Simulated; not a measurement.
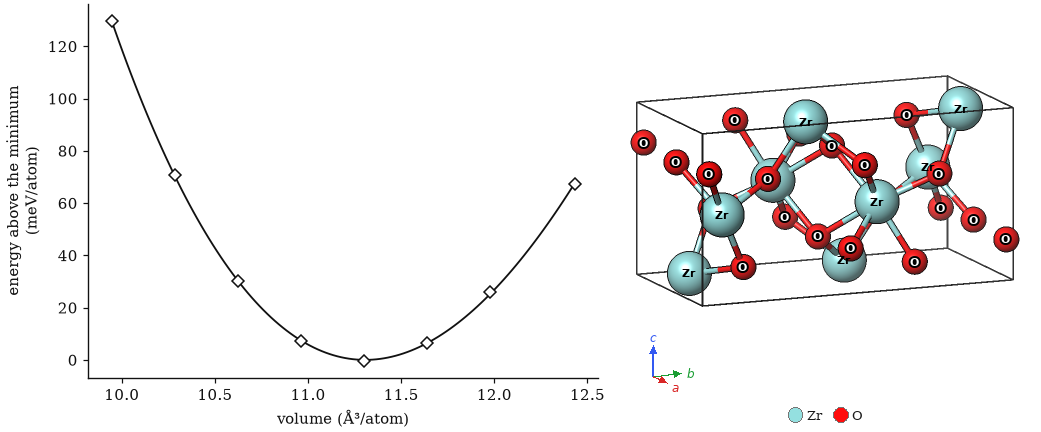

The plot gives the computed energy above the minimum against volume for ZrO₂, space group Pbca (No. 61). The conventional cell is drawn beside the plot.

Starting cell:
```
Zr O
1.0
     5.09929    0.00000    0.00000
     0.00000   10.09258    0.00000
     0.00000    0.00000    5.27019
Zr O
8 16
Direct
  0.75300 0.38444 0.96588
  0.24700 0.88444 0.53412
  0.74700 0.61556 0.46588
  0.25300 0.11556 0.03412
  0.24700 0.61556 0.03412
  0.75300 0.11556 0.46588
  0.25300 0.38444 0.53412
  0.74700 0.88444 0.96588
  0.62759 0.28959 0.62581
  0.37241 0.78959 0.87419
  0.87241 0.71041 0.12581
  0.12759 0.21041 0.37419
  0.37241 0.71041 0.37419
  0.62759 0.21041 0.12581
  0.12759 0.28959 0.87419
  0.87241 0.78959 0.62581
  0.99778 0.47780 0.26119
  0.00222 0.97780 0.23881
  0.50222 0.52220 0.76119
  0.49778 0.02220 0.73881
  0.00222 0.52220 0.73881
  0.99778 0.02220 0.76119
  0.49778 0.47780 0.23881
  0.50222 0.97780 0.26119
```

Computed with an electronic-structure code: third-order Birch-Murnaghan fit to density functional energies at scaled volumes of the given relaxed cell, shape and atoms relaxed at each volume (as far as symmetry leaves them free); energies count from the fitted minimum; plane waves with PAW datasets, Γ-centred k mesh. Level: r2SCAN, no spin polarisation.

```tsv
setting	value
wave cutoff	500 eV
k mesh	6×4×4
occupations	Gaussian
smearing width	0.02 eV
```

From this curve and the settings, what does the calculation give for the pressure and gap on the k mesh at the same points?

The pressure falls from 32.06 GPa at volume 9.945 Å³/atom to −17.32 GPa at 12.431 Å³/atom, and changes sign near 11.30 Å³/atom. The gap on the k mesh stays open and runs from 4.395 eV at volume 9.945 Å³/atom to 3.955 eV at 12.431 Å³/atom, with its largest value, 4.583 eV, at 10.284 Å³/atom.

```tsv
volume (Å³/atom)	pressure (GPa)	gap on the k mesh (eV)
9.945	32.06	4.395
10.284	23.40	4.583
10.623	14.96	4.542
10.962	7.11	4.438
11.301	-0.01	4.301
11.640	-6.31	4.164
11.979	-11.73	4.053
12.431	-17.32	3.955
```

Wall time of the runs with 24 atoms in the input, where recorded: r2SCAN cell relaxation, 2.2 min; r2SCAN fixed-volume relaxation (7 runs), 2.8 to 3.2 min each. They ran on 4 threads of Intel Xeon 6975P-C (Granite Rapids). Launch command: `dft run input.yaml --threads 4 --pin off --max-ram 10240MiB --backend cpu --events-out ev --progress --plain --runs-dir out`. The times give a sense of scale, and aren't a controlled comparison. The hosts were shared, and the program was a development build.
